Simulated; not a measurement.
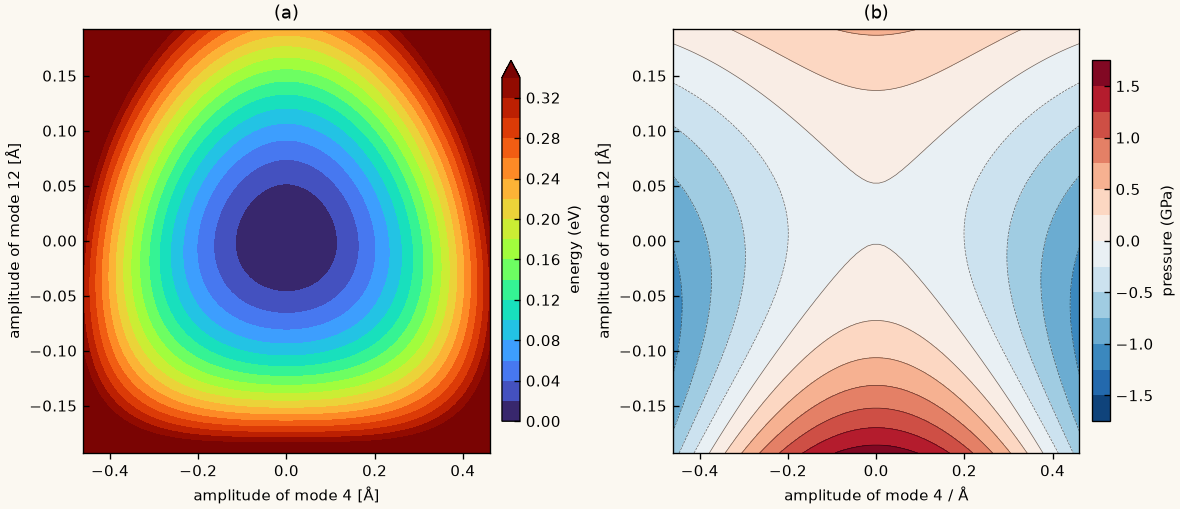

Ga2AsP (R3m, No. 160; 4 atoms in the cell). 
- The energy is mapped over two normal modes frozen in (zone-centre modes of the 4-atom cell of this scan).
- Coordinates scanned: (1) amplitude of mode 4 (69 cm⁻¹), largest displacement; (2) amplitude of mode 12 (338 cm⁻¹), largest displacement.
- Nothing is relaxed (the cell and all other modes fixed).
- The grid has 5 × 5 points; 15 points were computed and 10 follow by symmetry.
- Points are written as (first, second).
- All energies are given in eV per cell relative to the lowest grid point.
- The calculation used DFT PBE, scalar-relativistic, plane waves, PAW. Settings: cutoff 420 eV, k-mesh 9×9×9, gaussian smearing 0.05 eV, no spin polarisation.

Panel (a) is the energy and panel (b) the computed pressure on the same grid.

Drawn: filled contours, one colour for all values above the top of the scale. Between grid points the surface is interpolated.

> How does the pressure vary over the map, and what is it at the lowest grid point?

It runs from −1.06 GPa at (−0.46 Å, −0.097 Å) to 1.62 GPa at (0.00 Å, −0.193 Å). At the lowest grid point, (0.00 Å, 0.000 Å), it is 0.00 GPa.

```csv
"second ↓, first →",−0.46,−0.23,0.00,0.23,0.46
0.193,0.10,0.38,0.53,0.38,0.10
0.097,−0.55,−0.12,0.10,−0.12,−0.55
0.000,−0.98,−0.32,0.00,−0.32,−0.98
−0.097,−1.06,−0.05,0.42,−0.05,−1.06
−0.193,−0.61,0.94,1.62,0.94,−0.61
```

PAW datasets: the set soft_1.

The run behind this (4 atoms in its input) took 10 min (wall time) on one thread of Intel Xeon Platinum 8488C (Sapphire Rapids). Launch command: `dft run input.yaml --threads 1 --pin off --max-ram 2048MiB --backend cpu --events-out ev --progress --plain --runs-dir out`. The host was shared, and the program was a development build.
